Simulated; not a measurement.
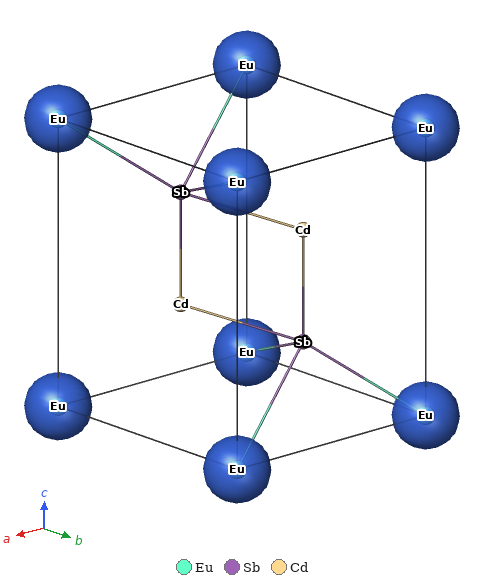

Figure. EuCd$_{2}$Sb$_{2}$. Isosurface of the spin density (up minus down) at +0.6 e/Å³ (blue), seen at an oblique angle. Sticks mark near contacts.

Space group P-3m1; a structure from a database of computed crystals, not necessarily the ambient phase; computed pressure about −2 GPa in this cell; no Hubbard U on the f states and no spin–orbit coupling; spin-polarised.

Method: Kohn-Sham DFT of a periodic cell, PBEsol, built-in PAW.

Describe the spin distribution.

The spin density sits on Eu: +6.8 μB in one cell of 5 atoms: parallel moments, as they must be, since the calculation's own cell holds one magnetic site. The cell of the calculation (5 atoms) carries 7.0 μB of net spin moment.

Time and hardware: the PBEsol band structure behind this (5 atoms in its input) took 35 s (wall time) on 2 threads of AMD EPYC 9R14 (Zen 4), with a peak memory of 1.2 GiB. The host was shared, and the program was a development build.
